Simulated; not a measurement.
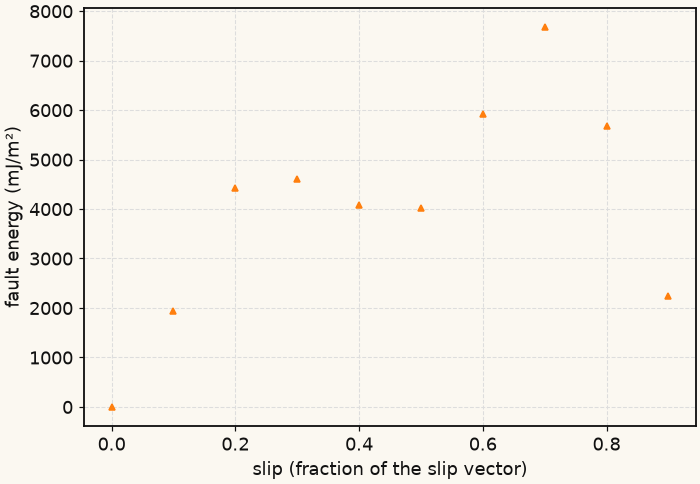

The figure shows the fault energy against slip.

How it was computed, with an electronic-structure code: rigid slide of a crystal across a plane by tilting cell vector c, one fault a cell, unrelaxed, by plane-wave density functional theory with PAW datasets, free energies less that of the undisturbed cell; scalar-relativistic. Level: PBE, no spin polarisation.

Q: For which of these solids was it computed?
A. AlN, P6_3mc (No. 186), 10.6 Å³/atom
B. C, Fd-3m (No. 227), 5.7 Å³/atom
C. VP₂, C2/m (No. 12), 13.7 Å³/atom

A: A, AlN: fault energy from 0.0 mJ/m² to 7683.0 mJ/m². The others give: VP₂, fault energy from 0.0 mJ/m² to 3071.4 mJ/m²; C, fault energy from 0.0 mJ/m² to 11600.0 mJ/m².

For AlN, limits of the calculation: odd k mesh can miss points on the zone edge.

For C, limits of the calculation: gap closes along the scan on a mesh chosen for the insulator.

Cost: 21 of the runs behind this (PBE single point; inputs of 12 to 16 atoms) needed 0.98 s to 1.8 min of wall time each (median 7.3 s), on 2 threads of various Intel Xeon processors. The hosts were shared, so the times are rough. The program was a development build.
